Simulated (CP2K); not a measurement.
**TiAl: 6 runs along one coordinate**

System: TiAl (P4/mmm, 2 atoms in the cell).
Method: Kohn-Sham DFT of a periodic cell, PBE, GTH-PBE with UZH-TZVP basis, no spin polarisation (CP2K 2026.2).

The 6 runs differ only in the geometry, by an even scaling of the cell at fixed fractional positions. The structure derives from an entry of the Crystallography Open Database.

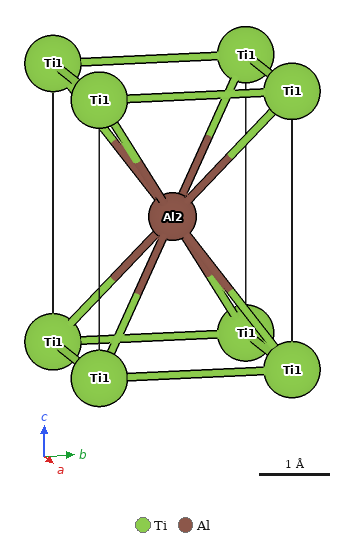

Figure 1. The structure of run 4 (ball-and-stick view of the cell of the calculation, seen slightly off an axis; atoms are numbered from 1 in the order of the input).

## Input of run 4
```
&GLOBAL
  PROJECT tial_eos
  RUN_TYPE ENERGY_FORCE
  PRINT_LEVEL LOW
&END GLOBAL
&FORCE_EVAL
  METHOD QS
  STRESS_TENSOR ANALYTICAL
  &DFT
    BASIS_SET_FILE_NAME BASIS_MOLOPT_UZH
    POTENTIAL_FILE_NAME POTENTIAL_UZH
    WFN_RESTART_FILE_NAME previous-RESTART.kp
    &MGRID
      CUTOFF 450
      REL_CUTOFF 60
      NGRIDS 4
    &END MGRID
    &QS
      METHOD GPW
      EPS_DEFAULT 1.0E-10
    &END QS
    &KPOINTS
      SCHEME MONKHORST-PACK 9 9 7
      GAMMA_CENTERED T
      SYMMETRY T
      SYMMETRY_BACKEND SPGLIB
    &END KPOINTS
    &SCF
      SCF_GUESS RESTART
      EPS_SCF 1.0E-6
      MAX_SCF 100
      ADDED_MOS 13
      CHOLESKY OFF
      EPS_EIGVAL 1.0E-7
      &DIAGONALIZATION ON
        ALGORITHM STANDARD
      &END DIAGONALIZATION
      &MIXING ON
        METHOD BROYDEN_MIXING
        ALPHA 0.4
        BETA 1.5
        NBUFFER 8
      &END MIXING
      &SMEAR ON
        METHOD FERMI_DIRAC
        ELECTRONIC_TEMPERATURE [K] 580.226
      &END SMEAR
    &END SCF
    &XC
      &XC_FUNCTIONAL
        &GGA_X_PBE
        &END GGA_X_PBE
        &GGA_C_PBE
        &END GGA_C_PBE
      &END XC_FUNCTIONAL
    &END XC
    &PRINT
      &KPOINTS ON
      &END KPOINTS
      &MULLIKEN ON
      &END MULLIKEN
      &MO ON
        ENERGIES T
        OCCUPATION_NUMBERS T
        &EACH
          QS_SCF 0
        &END EACH
        ADD_LAST NUMERIC
      &END MO
    &END PRINT
  &END DFT
  &SUBSYS
    &CELL
      ABC 2.8560906138 2.8560906138 4.0859822404
      ALPHA_BETA_GAMMA 90.0000000000 90.0000000000 90.0000000000
      PERIODIC XYZ
    &END CELL
    &COORD
      Ti  0.0000000000 0.0000000000 0.0000000000
      Al  1.4280453069 1.4280453069 2.0429911202
    &END COORD
    &KIND Ti
      BASIS_SET TZVP-MOLOPT-PBE-GTH-q12
      POTENTIAL GTH-PBE-q12
    &END KIND
    &KIND Al
      BASIS_SET TZVP-MOLOPT-PBE-GTH-q3
      POTENTIAL GTH-PBE-q3
    &END KIND
    &PRINT
      &ATOMIC_COORDINATES ON
      &END ATOMIC_COORDINATES
      &CELL ON
      &END CELL
      &SYMMETRY ON
      &END SYMMETRY
    &END PRINT
  &END SUBSYS
  &PRINT
    &FORCES ON
    &END FORCES
    &STRESS_TENSOR ON
    &END STRESS_TENSOR
  &END PRINT
&END FORCE_EVAL
```

Command:
```bash
OMP_NUM_THREADS=1 cp2k.psmp -i tial_eos.inp -o tial_eos.out
```

Lattice vectors (Å) and fractional positions of run 4:
```
   2.856091    0.000000    0.000000
   0.000000    2.856091    0.000000
   0.000000    0.000000    4.085982
Ti  0.000000  0.000000  0.000000
Al  0.500000  0.500000  0.500000
```

Run 3 differs from it as follows:
```diff
-      ABC 2.8560906138 2.8560906138 4.0859822404
+      ABC 2.8182571443 2.8182571443 4.0318568973
-      Al  1.4280453069 1.4280453069 2.0429911202
+      Al  1.4091285721 1.4091285721 2.0159284486
```

## Results, with one run withheld

| run | volume per atom (Å³) | free energy per atom, from the lowest run given (meV) | pressure (GPa) |
| --- | --- | --- | --- |
| 1 | 15.358 | 15.11 | 7.15 |
| 2 | 15.685 | 3.46 | 4.31 |
| 3 | 16.012 | ? | ? |
| 4 | 16.665 | 0.00 | −2.69 |
| 5 | 16.992 | 7.47 | −4.60 |
| 6 | 17.319 | 18.64 | −6.33 |

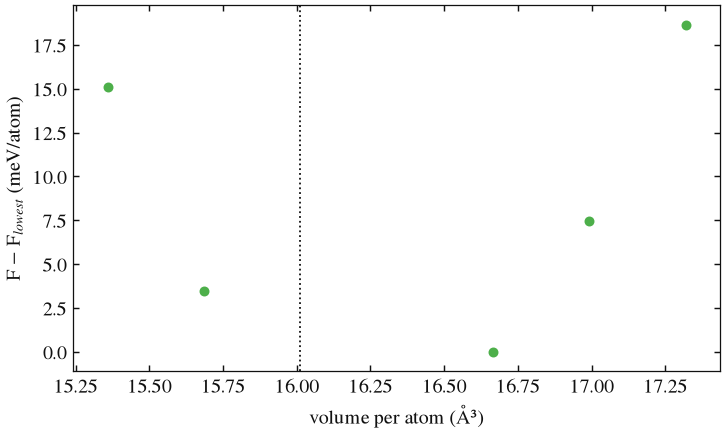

Figure 2. Free energy per atom of the runs given; the dotted line marks run 3.

Estimate the energy of run 3 from the others.

A cubic polynomial in V^(−2/3) (the Birch–Murnaghan form), fitted to the 5 runs given, misses them by at most 0.03 meV per atom. With x = V^(−2/3) − 0.15508 Å⁻², it reads F = −3.3512 − 888.55 x + 5.2778e+05 x² + 9.2994e+05 x³ (meV per atom). At run 3 it gives −2.54 meV per atom, and the run itself gives −2.67. The slope of the fit gives a pressure −dF/dV of 1.67 GPa there, and the run prints 1.74 GPa. The two needn't agree exactly: the fit is approximate, and the printed stress carries an error of its own. The fit has its minimum at 16.242 Å³ per atom, where V d²F/dV² gives 113 GPa. Cell shape and fractional positions are held, so this is the stiffness under even scaling; the relaxed bulk modulus wasn't computed.

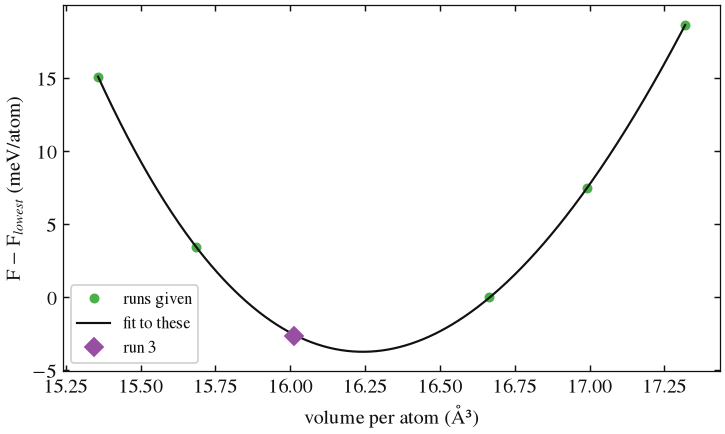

Figure 3. The fit and the withheld run.

## Some lines of the output (run 3)
```
[...]
 CELL| Volume [angstrom^3]:                                            32.023319
 CELL_REF| Volume [angstrom^3]:                                        32.023319
                        Smear method:                                FERMI_DIRAC
  Step     Update method      Time    Convergence         Total energy    Change
  Fermi energy:                                                 0.34338379058740
  Total energy:                                               -60.16811618444548
  Total energy (extrapolated to T->0):                        -60.16780361879601
 MO| E(Fermi):            0.343384 a.u.          9.343948 eV
```

Time and hardware: 6 timed runs behind this (PBE single point; inputs of 2 atoms) needed 42 to 75 s of wall time each (median 58 s), on one thread of Arm Neoverse V2. The hosts were shared with other jobs, which can slow a run.
